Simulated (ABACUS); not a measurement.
System: BN (space group R3m).

How it was computed, with ABACUS 3.10.1: DFT in plane waves or numerical atomic orbitals with pseudopotentials, no spin polarisation; energies at scaled volumes of the given cell, shape and fractions fixed, counted from the fit's minimum, third-order Birch-Murnaghan fit. All runs: no spin polarisation.

- k mesh: 8×8×8
- occupations: Fermi–Dirac
- smearing width: 0.05 eV
- potentials: SG15 ONCV 1.2 PBE
- wave cutoff: 1320 eV
- density cutoff: 5279 eV

What does the calculation give for the energy against volume, with one curve for each functional? The cases: M06-L; revTPSS.

The fitted equilibrium volumes, smallest first, are M06-L 9.093, revTPSS 9.241 Å³/atom. The fitted bulk moduli, smallest first, are revTPSS 231.8, M06-L 240.8 GPa.

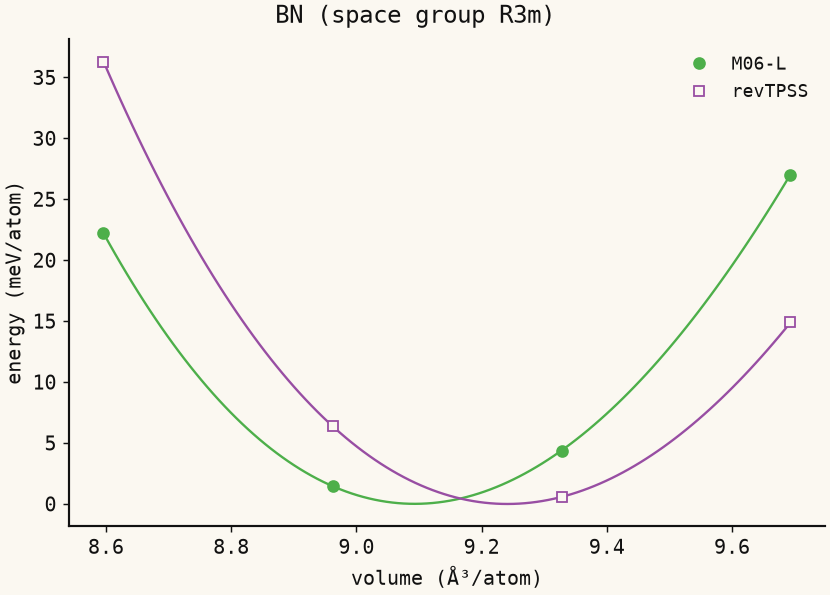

Note: the atomic fractions, and in a volume scan the shape, are frozen while scaling, which makes layered, chain and framework solids too stiff.

Time and hardware: 10 timed runs behind this (inputs of 2 atoms) took 33 s to 3.3 min of wall time each (median 46 s), on 4 MPI ranks of AMD EPYC 7R43 (Zen 3) or Intel Xeon Platinum 8375C (Ice Lake). The hosts were shared, so the times are rough.
